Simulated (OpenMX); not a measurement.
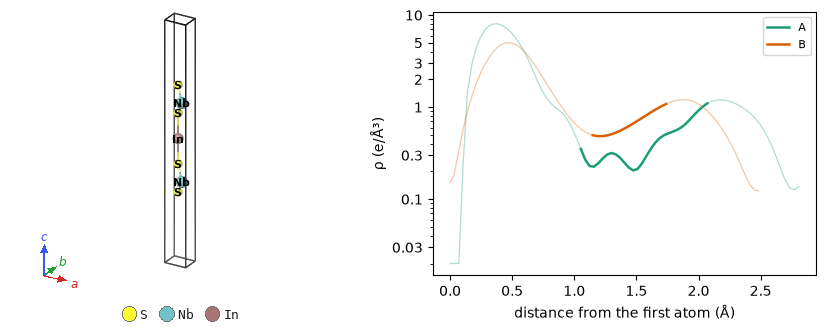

Figure 1: Nb2InS4 (slab). Valence charge density (pseudo) along straight lines between neighbouring atoms. Thin, pale parts lie inside the atomic spheres. The structure is drawn too.

The calculation used Kohn-Sham DFT of a periodic cell, PBE, OpenMX 2013 PBE set in OpenMX 3.8.5.

The density is the valence pseudo-density of a pseudopotential calculation; it isn't the true density close to the nuclei.

Which curve belongs to which contact (In–S and Nb–S)? The first atom named is at distance zero.

Answer. Curve A: In–S (2.81 Å): ρ at the midpoint is about 0.25 e/Å³. Curve B: Nb–S (2.48 Å): ρ at the midpoint is about 0.49 e/Å³.

Time and hardware: the PBE single point behind this (7 atoms in its input) needed 6.5 min on one thread of Arm Neoverse V1. Command: `openmx Nb2InS4.dat -nt 1 > Nb2InS4.std`. The host was shared, so the time is rough.
